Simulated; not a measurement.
TiPd: several calculations on one system

## 1. One mode

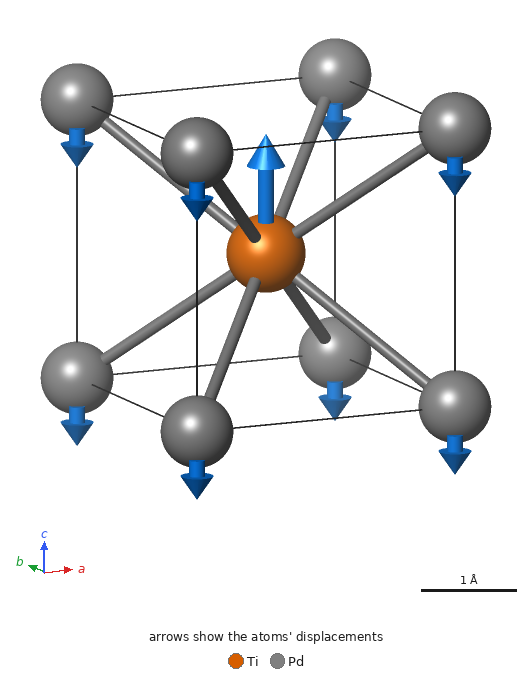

One vibrational mode of a crystal of TiPd relaxed at 25 GPa at the zone centre. The blue arrows give the relative displacements of the atoms. The picture is a ball-and-stick view of the cell of the calculation, seen from a free direction.

Level of theory: DFT LDA, scalar-relativistic, plane waves, PAW. (plane-wave cutoff 420 eV; k-point mesh 14 × 14 × 14; occupations fermi dirac; smearing width 0.15 eV; target pressure 25 GPa; no spin polarisation)

The frequencies depend somewhat on the k-mesh and the smearing.

Give the symmetry, activity and frequency of this mode.

Answer. This is the T₁u mode (triply degenerate; one member of the set is drawn) at 28.4 meV, the only optical level, infrared-active by symmetry. The Ti sublattice moves against the Pd sublattice, along c; the kinetic energy is shared as Ti 69 %, Pd 31 %. The crystal is a metal, so free carriers screen the infrared response.

## 2. Softest mode

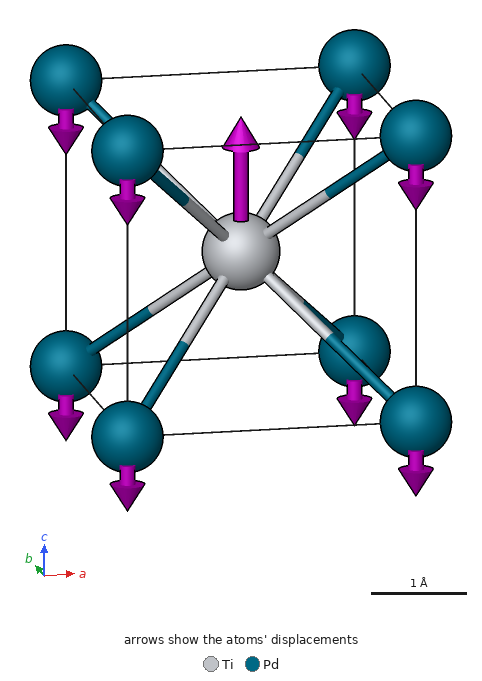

The lowest optical mode of solid TiPd, space group Pm-3m (No. 221), at the zone centre. The purple arrows are the displacements of the atoms (eigenvector over the root of the mass), of arbitrary overall length and sign. Style: ball-and-stick. Shown: the cell of the calculation, slightly off an axis.

Level of theory: DFT LDA, scalar-relativistic, plane waves, PAW.

Input file:
```yaml
crystal:
  lattice:
    - [3.1045293033, 0.0, 0.0]
    - [0.0, 3.1045293033, 0.0]
    - [0.0, 0.0, 3.1045293033]
  atoms:
    - { symbol: Ti, position: [0.5, 0.5, 0.5] }
    - { symbol: Pd, position: [0.0, 0.0, 0.0] }
basis:
  ecutwfc: 420
kpoints:
  mp_grid: { grid: [14, 14, 14] }
hamiltonian:
  xc: lda
scf:
  occupations: { method: fermi_dirac, width: 0.15 }
output:
  eigenvalues: true
phonons:
  method: dfpt
  eigenvectors: true
```

Launched with:
```bash
dft run input.yaml --threads 1 --pin off --max-ram 3072MiB --backend cpu --events-out ev --progress --plain --runs-dir out
```

The frequencies depend somewhat on the k-mesh and the smearing.

Question: Is the structure stable against all modes at this point?

Answer: Yes: this softest mode has a real frequency, and so have all others here. That speaks for this wave vector alone: the rest of the zone wasn't checked in this run. This is the T₁u mode (triply degenerate; one member of the set is drawn) at 21.4 meV, the only optical level, infrared-active by symmetry. The Ti sublattice moves against the Pd sublattice, along c; the kinetic energy is shared as Ti 69 %, Pd 31 %. The crystal is a metal, so free carriers screen the infrared response.

## 3. Softest mode

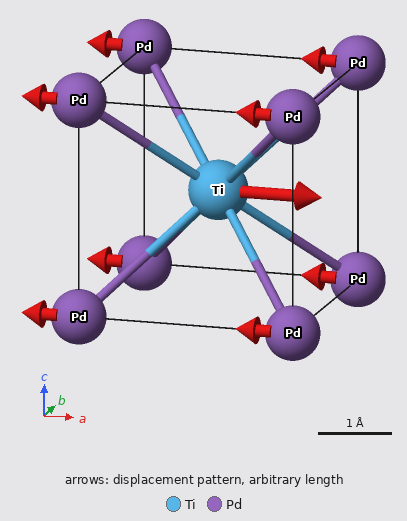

The lowest optical mode of a crystal of TiPd at 0.98 times its rest volume, space group Pm-3m (No. 221), at the zone centre. The red arrows give the relative displacements of the atoms. Style: ball-and-stick. Shown: the cell of the calculation, slightly off an axis.

Method: DFT LDA, scalar-relativistic, plane waves, PAW.

Input file:
```yaml
crystal:
  lattice:
    - [3.0836929084, 0.0, 0.0]
    - [0.0, 3.0836929084, 0.0]
    - [0.0, 0.0, 3.0836929084]
  atoms:
    - { symbol: Ti, position: [0.5, 0.5, 0.5] }
    - { symbol: Pd, position: [0.0, 0.0, 0.0] }
basis:
  ecutwfc: 420
kpoints:
  mp_grid: { grid: [14, 14, 14] }
hamiltonian:
  xc: lda
scf:
  occupations: { method: fermi_dirac, width: 0.15 }
output:
  eigenvalues: true
phonons:
  method: dfpt
  eigenvectors: true
```

Run as
```bash
dft run input.yaml --threads 1 --pin off --max-ram 3072MiB --backend cpu --events-out ev --progress --plain --runs-dir out
```

The frequencies depend somewhat on the k-mesh and the smearing.

**Is this crystal at a minimum with respect to the drawn distortion?**

Yes: this softest mode has a real frequency, and so have all others here. That speaks for this wave vector alone: the rest of the zone wasn't checked in this run. This is the T₁u mode (triply degenerate; one member of the set is drawn) at 22.7 meV, the only optical level, infrared-active by symmetry. The Ti sublattice moves against the Pd sublattice, along a; the kinetic energy is shared as Ti 69 %, Pd 31 %. The crystal is a metal, so free carriers screen the infrared response.

Cost: 3 timed runs behind this (LDA phonon) needed 45 to 51 s of wall time each, on one thread of Arm Neoverse V1. The hosts were shared with other jobs. The program was a development build.
